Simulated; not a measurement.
```yaml
crystal:
  lattice:
    - [-5.74538, -5.74538, 5.74538]
    - [5.74538, -5.74538, -5.74538]
    - [5.74538, 5.74538, 5.74538]
  atoms:
    - { symbol: Si, position: [0.25028, 0.50018, 0.25497] }
    - { symbol: Ga, position: [0.00771, 0.50019, 0.49668] }
    - { symbol: Ga, position: [0.49724, 0.24785, 0.25116] }
    - { symbol: Ga, position: [0.25027, 0.25762, 0.49667] }
    - { symbol: Ga, position: [0.00437, 0.25428, 0.75147] }
    - { symbol: Ga, position: [0.75026, 0.50019, 0.74940] }
    - { symbol: Ga, position: [0.49617, 0.50018, 0.99736] }
    - { symbol: Ga, position: [0.99793, 0.74716, 0.25116] }
    - { symbol: Ga, position: [0.75028, 0.00020, 0.24942] }
    - { symbol: Ga, position: [0.50260, 0.99948, 0.50349] }
    - { symbol: Ga, position: [0.25026, 0.00016, 0.74940] }
    - { symbol: Ga, position: [0.00331, 0.00090, 0.00419] }
    - { symbol: Ga, position: [0.75097, 0.25322, 0.00419] }
    - { symbol: Ga, position: [0.74955, 0.75250, 0.50348] }
    - { symbol: Ga, position: [0.49285, 0.74276, 0.73925] }
    - { symbol: Ga, position: [0.25026, 0.74607, 0.99738] }
    - { symbol: As, position: [0.25026, 0.74310, 0.24961] }
    - { symbol: As, position: [0.99729, 0.74816, 0.50039] }
    - { symbol: As, position: [0.49318, 0.50017, 0.24959] }
    - { symbol: Si, position: [0.25028, 0.50019, 0.49331] }
    - { symbol: As, position: [0.99966, 0.50018, 0.74641] }
    - { symbol: As, position: [0.75122, 0.75315, 0.75336] }
    - { symbol: As, position: [0.50087, 0.75079, 0.99702] }
    - { symbol: As, position: [0.00228, 0.99924, 0.25241] }
    - { symbol: As, position: [0.74933, 0.25220, 0.25241] }
    - { symbol: As, position: [0.49825, 0.24722, 0.50039] }
    - { symbol: As, position: [0.25027, 0.24957, 0.74641] }
    - { symbol: As, position: [0.00736, 0.25728, 0.00669] }
    - { symbol: As, position: [0.74832, 0.50019, 0.00022] }
    - { symbol: As, position: [0.75222, 0.00213, 0.50218] }
    - { symbol: As, position: [0.50323, 0.00113, 0.75336] }
    - { symbol: As, position: [0.25027, 0.99822, 0.00023] }
```

Computed with DFT PBE, scalar-relativistic, plane waves, PAW.

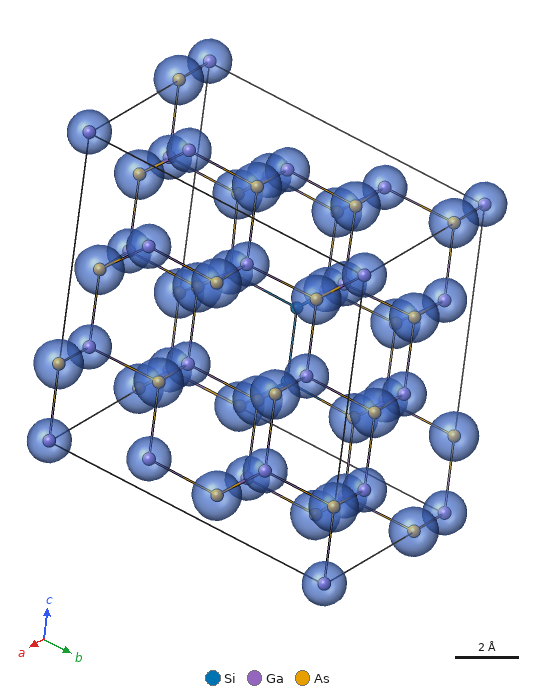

Ga15Si2As15 (cell with a defect). Isosurface of the valence pseudo-density at 1 e/Å³ (blue), seen slightly off an axis. Sticks mark near contacts.

Core electrons are frozen (PAW), and the valence fields are smoothed inside the atomic spheres.

Q: What does this surface tell about the bonding?

A: At this value the density breaks into separate islands; it holds about 70 % of the electrons treated as valence (semicore included). It bridges none of the near contacts. It is pinched off along the shortest Si–Si (2.37 Å), Ga–Si (2.43 Å), Si–As (2.44 Å) and Ga–As (2.48 Å) contacts. On the grid the lowest density along these lines, outside the cores, is 0.52 e/Å³ (Si–Si, 2.37 Å), 0.48 e/Å³ (Ga–Si, 2.43 Å), 0.49 e/Å³ (Si–As, 2.44 Å) and 0.44 e/Å³ (Ga–As, 2.48 Å).

Q: Does the calculation give a band gap?

A: It is gapped, with a Kohn–Sham gap of 1.6 eV on the k-point mesh, an upper bound to the gap of this method.

Time and hardware: the PBE relaxation behind this (32 atoms in its input) took 32 s (wall time) on 8 threads of AMD EPYC 9R45 (Zen 5), with a peak memory of 3.8 GiB. The command was `dft run input.yaml --threads 8 --pin off --max-ram 22528MiB --backend cpu --events-out ev --progress --plain --runs-dir out`. The host was shared, and the program was a development build.
